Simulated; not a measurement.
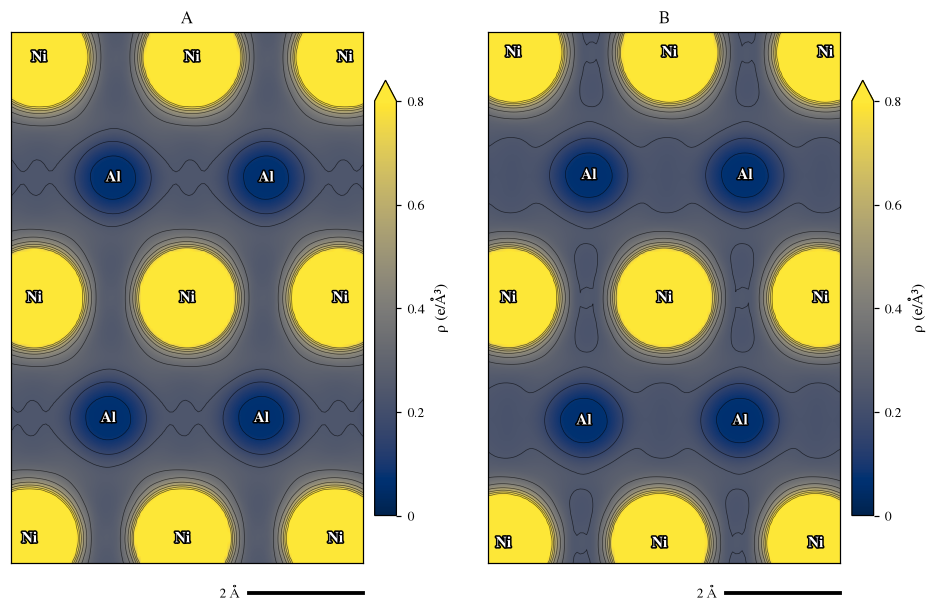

AlNi. The valence electron density of two cells that differ in size, on the (101̄) plane of each (indices in the axes of the calculation cell), at one length scale and on one colour scale: B has 13.0 Å³ an atom and A 12.2.

The calculation used an electronic-structure code, Kohn-Sham DFT of a periodic cell, PBEsol, built-in PAW.

Core electrons are frozen (PAW), and the valence fields are smoothed inside the atomic spheres.

The larger cell:

```yaml
crystal:
  lattice:
    - [2.33096, -1.41303, 0.00000]
    - [2.33096, 1.41303, 0.00000]
    - [-1.37430, 0.00000, 3.93191]
  atoms:
    - { symbol: Ni, position: [0.50000, 0.50000, 0.50000] }
    - { symbol: Al, position: [0.00000, 0.00000, 0.00000] }
```

The smaller cell: a = 2.672 Å, b = 2.672 Å, c = 4.083 Å, α = 106.39°, β = 106.39°, γ = 62.45°.

> What changes from the larger cell to the smaller?

From the larger cell to the smaller, the shortest Al–Al contact goes from 2.73 to 2.67 Å, and the density at its midpoint from 0.22 to 0.24 e/Å³; Ni–Ni goes from 2.73 to 2.67 Å, and the density at its midpoint from 0.25 to 0.27 e/Å³; Al–Ni goes from 2.52 to 2.47 Å, and the density at its midpoint from 0.3 to 0.32 e/Å³; the pressure goes from −8 to −0.1 GPa.

Of two timed runs behind this (PBEsol single point; inputs of 2 atoms), the shorter took 8.9 s of wall time and the longer 9.7 s, on 2 threads of Intel Xeon at 2.7 GHz. Launch command: `dft run input.yaml --threads 2 --pin off --max-ram 5632MiB --backend cpu --events-out ev --progress --plain --runs-dir out`. The hosts were shared, so the times are rough. The program was a development build.
